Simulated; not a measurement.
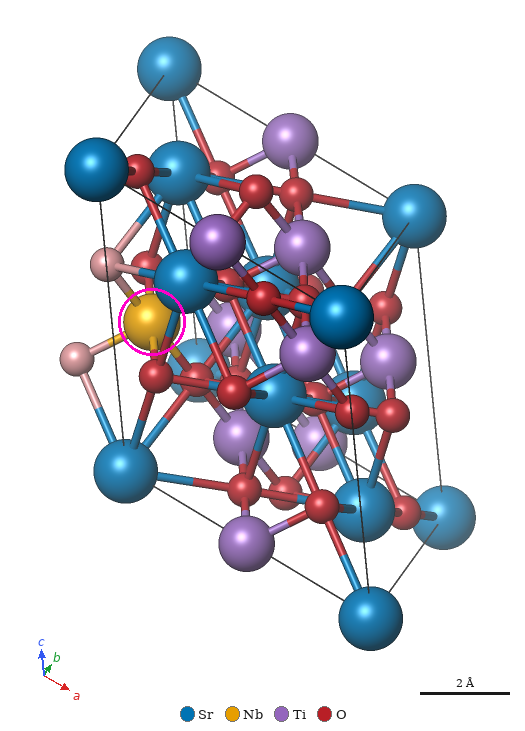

The image is a ball-and-stick drawing of a crystal, viewed slightly off an axis. The frame is the simulation cell; atoms at its boundary are shown with their periodic copies. The neighbours of the ringed atom that lie outside the box are added in fainter colours.

Lattice parameters: a = 6.740 Å, b = 8.701 Å, c = 8.701 Å, α = 113.58°, β = 104.96°, γ = 104.96°.

Connected in the drawing: Nb–O up to 2.99 Å, O–Sr up to 3.39 Å, O–Ti up to 2.43 Å (cut-off distances).

The composition is Sr₇Ti₆NbO₂₁.

What kind of lattice is this?

Answer. Rhombohedral (trigonal R) lattice; the crystal system is trigonal.

Which atom does the ring mark, and what are its neighbours?

Answer. It is the only niobium atom in the cell, bonded to six O in an octahedral arrangement at about 2.0 Å.

In how many dimensions do the bonds extend?

Answer. The bonds build a three-dimensional framework.

It goes back to a structure listed in the Materials Project, repeated into a supercell with a point defect put in. The atoms were relaxed in a fixed cell with DFT PBEsol, scalar-relativistic, plane waves, PAW.

Timing: the PBEsol relaxation behind this (35 atoms in its input) took 2.6 min of wall time on 8 threads of Arm Neoverse V2, with a peak memory of 2.7 GiB. Launch command: `dft run input.yaml --threads 8 --pin off --max-ram 16384MiB --backend cpu --events-out ev --progress --plain --runs-dir out`. The host was shared, so the time is rough. The program was a development build.
